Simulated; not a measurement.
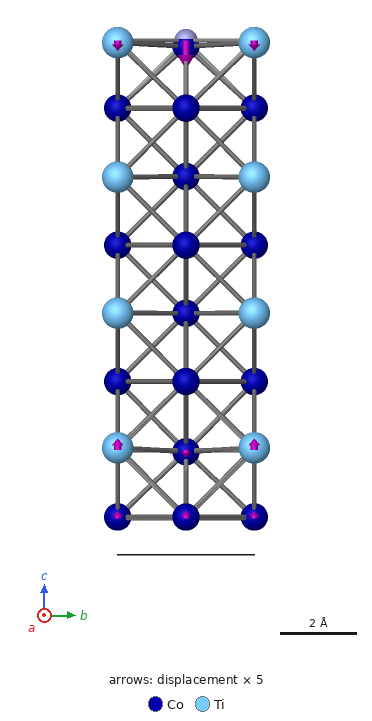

A (1 0 0) slab of TiCo3 as cut from the relaxed bulk, drawn pale, and a changed version of it, drawn solid. The purple arrows show how the atoms are displaced, magnified 5 times. A ball-and-stick model of the 2 × 1 repeat of the cell, outlined in the plane, without the vacuum, seen along the a axis.

These are results of DFT PBE, scalar-relativistic, plane waves, PAW, not measurements. Settings: plane-wave cutoff 420 eV; occupations gaussian; smearing width 0.1 eV; collinear spin. The k-mesh is chosen for each cell (10×10×10, 10×10×1).

Describe the change and its computed effect.

The atoms of the slab are relaxed at the bulk's in-plane cell. The surface energy (mean of the two faces) falls from 2.63 to 2.57 J/m². The top spacing, between the TiCo and Co2 planes, goes from 1.80 to 1.68 Å (−6.8 %), the bottom one (Co2 to TiCo) from 1.80 to 1.77 Å (−1.6 %). The top plane rumples by 0.10 Å. The lattice vectors keep their values. The largest move relative to the layer's centre is that of a Co atom, 0.15 Å along the normal (−c). Largest moves by element: Co 0.15 Å, Ti 0.06 Å. Some distances before and after: Co–Co 2.549 → 2.431 to 2.585 Å, Co–Ti 2.549 → 2.498 to 2.565 Å.

Wall times, where recorded: PBE single point (2 runs, 4 to 16 atoms), 11 s to 4.6 min each; PBE relaxation (16 atoms), 15 min. They ran on 4 threads of AMD EPYC 7R43 (Zen 3). The times give a sense of scale, and aren't a controlled comparison. The hosts were shared with other jobs. The program was a development build.
